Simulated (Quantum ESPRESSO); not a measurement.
# Energy of MoS2 along an even scaling of the cell

System: MoS2 (P6₃/mmc, 6 atoms in the cell).
Method: Kohn-Sham DFT of a periodic cell, LDA, GBRV 1.5 LDA, no spin polarisation (Quantum ESPRESSO 7.5).

The 7 runs differ only in the geometry, by an even scaling of the cell at fixed fractional positions. The structure derives from an entry of the Crystallography Open Database.

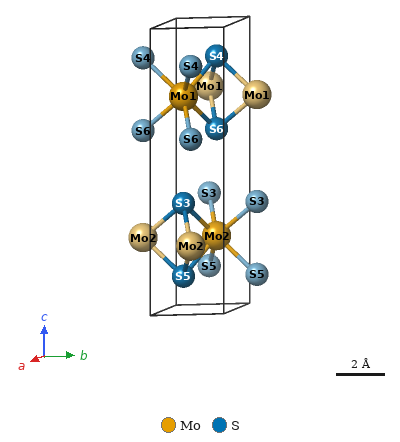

Figure 1. The structure of run 4 (ball-and-stick view of the cell of the calculation, seen slightly off an axis; neighbours outside the cell are drawn fainter; atoms are numbered from 1 in the order of the input). An atom can appear more than once, as a periodic image.

## Input of run 4
```
&CONTROL
  calculation = 'scf'
  prefix = 'pwscf'
  outdir = './tmp'
  pseudo_dir = './pseudo'
  tprnfor = .true.
  tstress = .true.
  disk_io = 'nowf'
/
&SYSTEM
  ibrav = 0
  nat = 6
  ntyp = 2
  ecutwfc = 45
  ecutrho = 360
  nbnd = 36
  occupations = 'smearing'
  smearing = 'fd'
  degauss = 0.00367493
/
&ELECTRONS
  conv_thr = 1.2d-09
  electron_maxstep = 120
  mixing_beta = 0.5
/
ATOMIC_SPECIES
Mo    95.9500 mo_lda_v1.uspp.F.UPF
S     32.0600 s_lda_v1.4.uspp.F.UPF
CELL_PARAMETERS angstrom
   3.1690000000    0.0000000000    0.0000000000
  -1.5845000000    2.7444345046    0.0000000000
   0.0000000000    0.0000000000   12.3240000000
ATOMIC_POSITIONS crystal
Mo     0.6666666667    0.3333333333    0.7500000000
Mo     0.3333333333    0.6666666667    0.2500000000
S      0.6666666667    0.3333333333    0.3770000000
S      0.3333333333    0.6666666667    0.8770000000
S      0.6666666667    0.3333333333    0.1230000000
S      0.3333333333    0.6666666667    0.6230000000
K_POINTS automatic
10 10 3 0 0 0
```

Command:
```bash
OMP_NUM_THREADS=1 mpirun -n 2 pw.x -nk 2 -in pw.in > pw.out
```

Run 6 differs from it as follows:
```diff
-   3.1690000000    0.0000000000    0.0000000000
-  -1.5845000000    2.7444345046    0.0000000000
-   0.0000000000    0.0000000000   12.3240000000
+   3.2107021507    0.0000000000    0.0000000000
+  -1.6053510754    2.7805496265    0.0000000000
+   0.0000000000    0.0000000000   12.4861764927
```

## Results, with one run withheld

| run | volume per atom (Å³) | free energy per atom, from the lowest run given (meV) | pressure (GPa) | gap on the mesh (eV) |
| --- | --- | --- | --- | --- |
| 1 | 16.792 | 5.33 | 4.11 | 0.78 |
| 2 | 17.149 | 0.00 | 0.41 | 0.81 |
| 3 | 17.507 | 2.45 | −2.89 | 0.83 |
| 4 | 17.864 | 11.90 | −5.84 | 0.85 |
| 5 | 18.221 | 27.58 | −8.49 | 0.87 |
| 6 | 18.578 | ? | ? | ? |
| 7 | 18.936 | 75.07 | −12.95 | 0.90 |

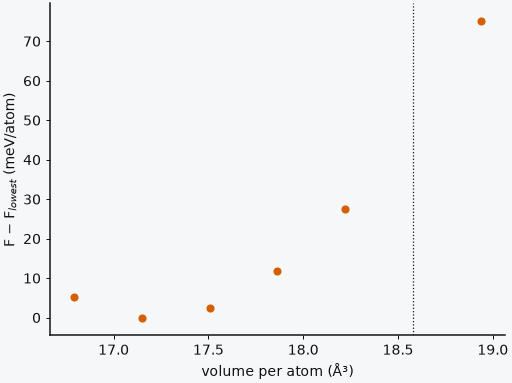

Figure 2. Free energy per atom of the runs given; the dotted line marks run 6.

What should run 6 give?

A cubic polynomial in V^(−2/3) (the Birch–Murnaghan form), fitted to the 6 runs given, misses them by at most 0.01 meV per atom. With x = V^(−2/3) − 0.14712 Å⁻², it reads F = 7.3398 − 5126.3 x + 8.7649e+05 x² + 1.3599e+06 x³ (meV per atom). At run 6 it gives 48.80 meV per atom, and the run itself gives 48.83. The slope of the fit gives a pressure −dF/dV of −10.68 GPa there, and the run prints −10.85 GPa. The two needn't agree exactly: the fit is approximate, and the printed stress carries an error of its own. The fit has its minimum at 17.209 Å³ per atom, where V d²F/dV² gives 165 GPa. Cell shape and fractional positions are held, so this is the stiffness under even scaling; the relaxed bulk modulus wasn't computed and can be far lower in a crystal of layers, chains or molecules like this one. The gap on the mesh goes, without turning, from 0.78 eV in run 1 to 0.90 eV in run 7; run 6 has 0.89 eV. These are gaps of this functional on this mesh, which can miss the band edges; they aren't the measured gap.

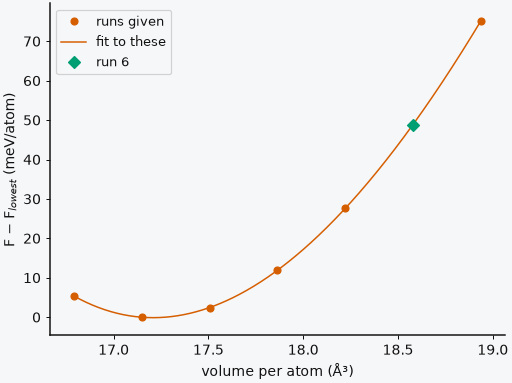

Figure 3. The fit and the withheld run.

## Some lines of the output (run 6)
```
[...]
     total energy              =    -375.73142183 Ry
     total energy              =    -375.73663980 Ry
     total energy              =    -375.76212573 Ry
     total energy              =    -375.77321537 Ry
     total energy              =    -375.77357010 Ry
     total energy              =    -375.77362821 Ry
     total energy              =    -375.77363835 Ry
     total energy              =    -375.77363851 Ry
     total energy              =    -375.77363853 Ry
     the Fermi energy is    10.4761 ev
!    total energy              =    -375.77363853 Ry
     The total energy is F=E-TS. E is the sum of the following terms:
     Computing stress (Cartesian axis) and pressure
          total   stress  (Ry/bohr**3)                   (kbar)     P=     -108.47
```

Cost: 7 timed runs behind this (LDA single point; inputs of 6 atoms) took 43 to 67 s of wall time each (median 44 s), on 2 MPI ranks of Arm Neoverse V1. The hosts were shared with other jobs, which can slow a run.
